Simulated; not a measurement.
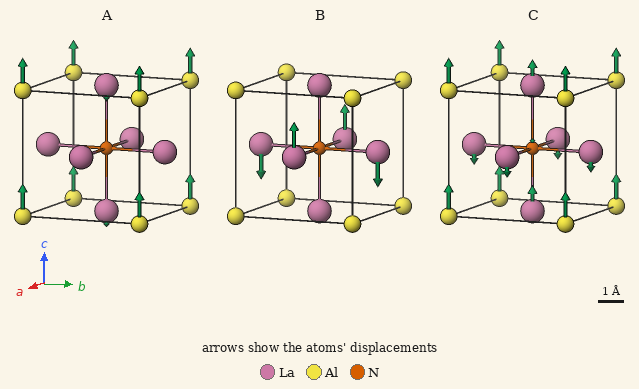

Modes of a crystal of La$_{3}$AlN, space group Pm-3m (No. 221), at the zone centre (one member of each degenerate set). The green arrows are the displacements of the atoms (eigenvector over the root of the mass), of arbitrary overall length and sign. A ball-and-stick model of the cell of the calculation, seen slightly off an axis.

These are results of DFT PBE, scalar-relativistic, plane waves, PAW, not measurements.

The frequencies depend somewhat on the k-mesh and the smearing.

Question: Which are infrared-active and which Raman-active?

Answer: A is T₁u, infrared-active by symmetry (140 cm⁻¹). B is T₂u, silent by symmetry (neither infrared- nor Raman-active) (76 cm⁻¹). C is T₁u, infrared-active by symmetry (133 cm⁻¹). The crystal has a centre of inversion, so no mode is both. In a metal the free carriers screen the infrared response.

The PBE phonon run behind this needed 12 min of wall time on one thread of Intel Xeon at 2.5 GHz (Skylake/Cascade Lake), with a peak memory of 1.9 GiB. The host was shared, so the time is rough. The program was a development build.
